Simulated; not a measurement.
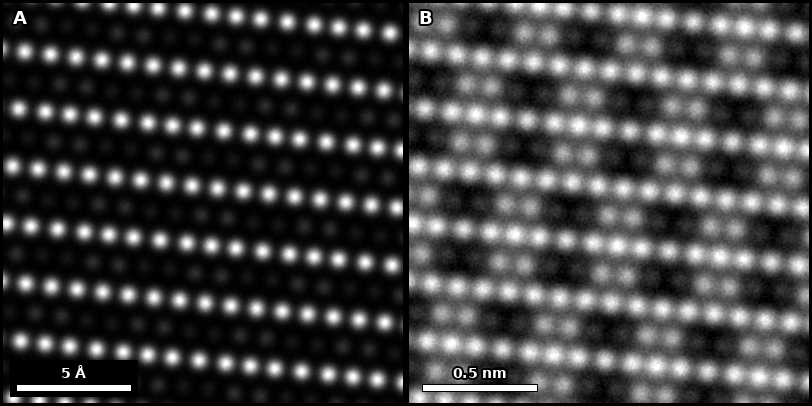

Two simulated images of the same area of Be₃P₂ (Ia-3, No. 206) along [210], with a probe of 0.57 Å. One is incoherent Z contrast (Z^1.8 per atom), the other the projected potential of neutral atoms blurred by the probe (iDPC-like, thin sample). Brightness is counted from the darkest point of the image. Shot noise was added. Model: the end point of a relaxation with DFT PBE, scalar-relativistic, plane waves, PAW.

Question: Which panel is which, and how can one tell?

Answer: A is the Z-contrast image and B the potential image. The columns of 2 Be per repeat reach about 8 % of the brightest peak (2 P) in A but about 20 % in B, mainly since the potential grows much more slowly with atomic number.

Cost: the PBE cell relaxation behind this (40 atoms in its input) took 2.8 min (wall time) on one thread of Arm Neoverse V1, with a peak memory of 0.97 GiB. The host was shared, and the program was a development build.
